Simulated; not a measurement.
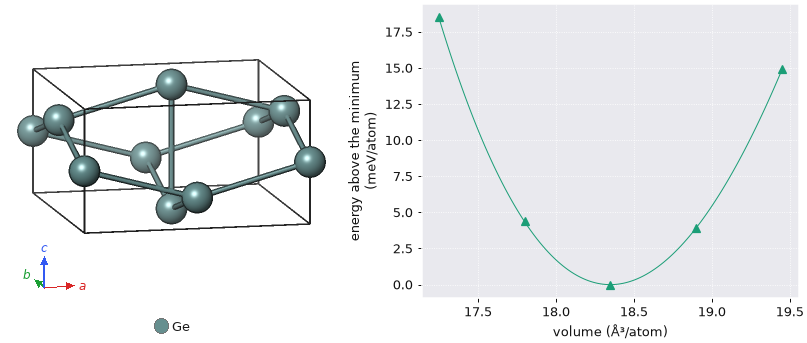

The figure shows the energy above the minimum against volume for Ge, space group I4_1/amd (No. 141). The conventional cell is drawn beside the plot.

Cell as given: a = 3.884 Å, b = 3.884 Å, c = 3.884 Å, α = 97.43°, β = 97.43°, γ = 137.85°; 2 atoms.

Calculation: third-order Birch-Murnaghan fit to density functional energies at scaled volumes of the given relaxed cell, shape and atoms relaxed at each volume (as far as symmetry leaves them free); energies count from the fitted minimum; plane waves with PAW datasets, Γ-centred k mesh. Level: PBEsol, no spin polarisation.

- wave cutoff: 420 eV
- k mesh: 16×16×16
- occupations: Gaussian
- smearing width: 0.1 eV

Question: What equilibrium volume and bulk modulus follow from the curve?

Answer: A third-order Birch–Murnaghan fit gives V0 = 18.35 Å³/atom, B0 = 80.3 GPa and B′ = 4.5.

Question: Is there a gap?

Answer: No, the levels on the k mesh show a metal at every point.

Wall times with 2 atoms in the input, where recorded: PBEsol fixed-volume relaxation (4 runs), 28 to 33 s each; PBEsol cell relaxation, 54 s. They ran on one thread of Arm Neoverse V2. The times give a sense of scale, and aren't a controlled comparison. The hosts were shared, and the program was a development build.
